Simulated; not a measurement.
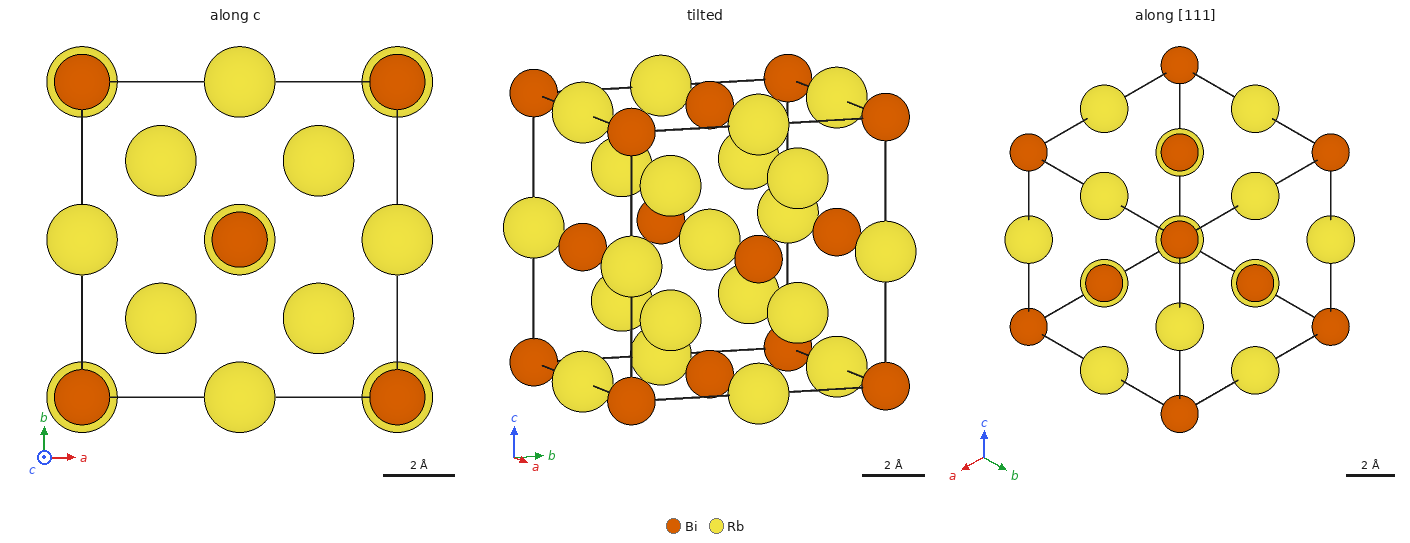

The figure gives a spheres-only picture of the atoms, viewed along the c axis, slightly off an axis and along [111]. The frame is the conventional unit cell; atoms at its boundary are shown with their periodic copies.

> Determine the stoichiometry.

Rb3Bi. The cell holds 12 Rb, 4 Bi, counting shared atoms by their share.

> Which of the Bravais lattices applies?

Face-centred cubic.

> Space group?

Fm-3m (No. 225), with Bi on 4a, Rb on 8c and Rb on 4b.

> What structure family is shown?

D0₃ (BiF₃ or Fe₃Al type).

The structure was taken from a structure listed in the Materials Project. Earlier steps of the study may have refined or changed the cell and positions. A calculation with the program used it as input.

Run time: the PBEsol single point with spin-orbit coupling behind this (4 atoms in its input) took 57 s (wall time) on 4 threads of Arm Neoverse V1, with a peak memory of 1.5 GiB. The host was shared, so the time is rough. The program was a development build.
